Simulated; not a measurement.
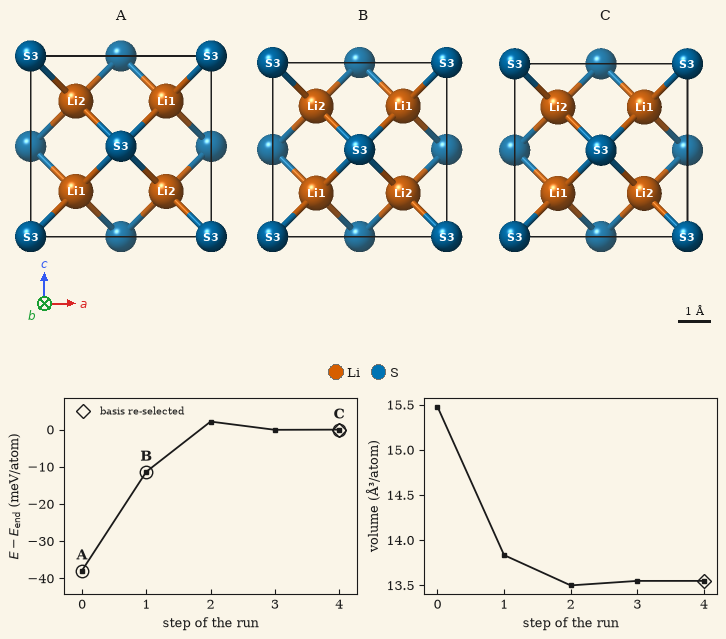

Frames of a relaxation of crystalline Li2S (set up in Fm-3m), marked on the history of the run. The picture is a ball-and-stick view of the conventional cell (4 times the calculation's cell), seen along the b axis. Lengths and directions refer to the drawn axes.

Case: relaxed at 7 GPa.

Level of theory: DFT PBE, scalar-relativistic, plane waves, PAW. Settings: plane-wave cutoff 420 eV; k-point mesh 8 × 8 × 8; occupations fixed; target pressure 7 GPa; no spin polarisation; cell and atoms relaxed; force threshold 0.001 eV/Å; at most 60 steps.

### Describe the path.

After 3 accepted moves (4 points after the start) the energy has risen by 37.9 meV per atom. With the target pressure of 7 GPa, the enthalpy E + pV changes by −46.5 meV per atom. All forces vanish by symmetry, so only the cell relaxes. Pressure: 0.00 GPa at the start and 7.00 GPa at the end. The SCF was repeated once at an unchanged geometry on a basis and grid sized afresh for the cell, which shifted the energy by 0.1 meV per atom at most. The atoms keep their places relative to the cell (all moves are under 0.005 Å). Cell: a = b = c 5.706 → 5.458 Å (−4.3 %). Volume −12.5 %. Some distances before and after: Li1–S3 2.471 → 2.363 Å. The space group stays Fm-3m (No. 225). Energy changes below include the shifts from bases selected anew. From step 0 to 1: volume −10.6 %, energy +26.5 meV per atom. From step 1 to 4: volume −2.1 %, energy +11.3 meV per atom.

Run time: the PBE cell relaxation behind this (3 atoms in its input) needed 9.2 s (wall time) on one thread (processor not recorded). Launch command: `dft run input.yaml --threads 1 --pin off --max-ram 1228MiB --backend cpu --events-out ev --progress --plain --runs-dir out`. The program was a development build.
